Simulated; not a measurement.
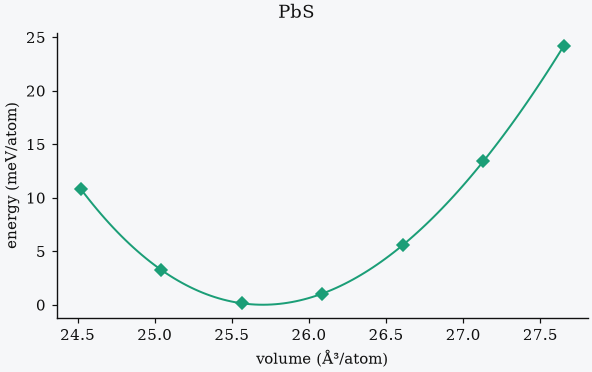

Plotted: energy against volume for PbS, space group Fm-3m (No. 225).

Starting cell:
```yaml
crystal:
  lattice:
    - [0.00000, 2.96575, 2.96575]
    - [2.96575, 0.00000, 2.96575]
    - [2.96575, 2.96575, 0.00000]
  atoms:
    - { symbol: Pb, position: [0.00000, 0.00000, 0.00000] }
    - { symbol: S, position: [0.50000, 0.50000, 0.50000] }
```

Calculation: all-electron LAPW DFT, no spin polarisation; energies at scaled volumes of the given cell, shape and fractions fixed, counted from the fit's minimum, third-order Birch-Murnaghan fit. Level: PBEsol.

- k mesh: 8×8×8
- occupations: Fermi–Dirac
- smearing width: 0.05 eV
- potentials: all electron LAPW, scalar relativistic
- program settings: basis error eV/atom 0.0005

This calculation gives: equilibrium volume 25.70 Å³/atom and bulk modulus 59.1 GPa.

Now Pb is replaced by Mg on all its sites, which gives MgS in the same structure. The second calculation uses k mesh 9×9×9. What happens?

The equilibrium volume falls from 25.70 to 17.39 Å³/atom (−32 %) and the bulk modulus rises from 59.1 to 78.1 GPa (+32 %).

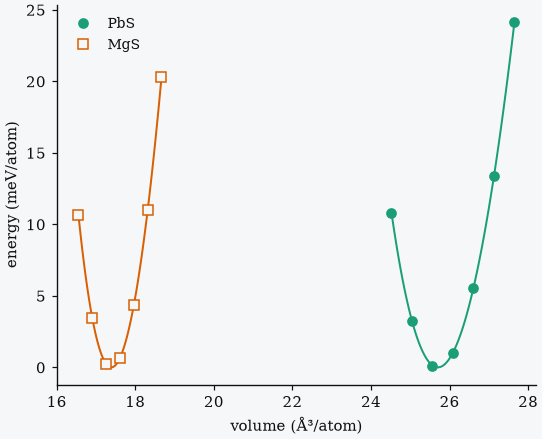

The two results together.

For PbS, limits of the calculation: spin-orbit coupling left out, heavy elements.

V0 and the bulk modulus come from third-order Birch–Murnaghan fits.

Cost: of two timed runs behind this (PBEsol equation of state; inputs of 2 atoms), the shorter took 31 s of wall time and the longer 91 s, on one thread of Arm Neoverse N1 or Intel Xeon Platinum 8375C (Ice Lake). The hosts were shared, and the program was a development build.
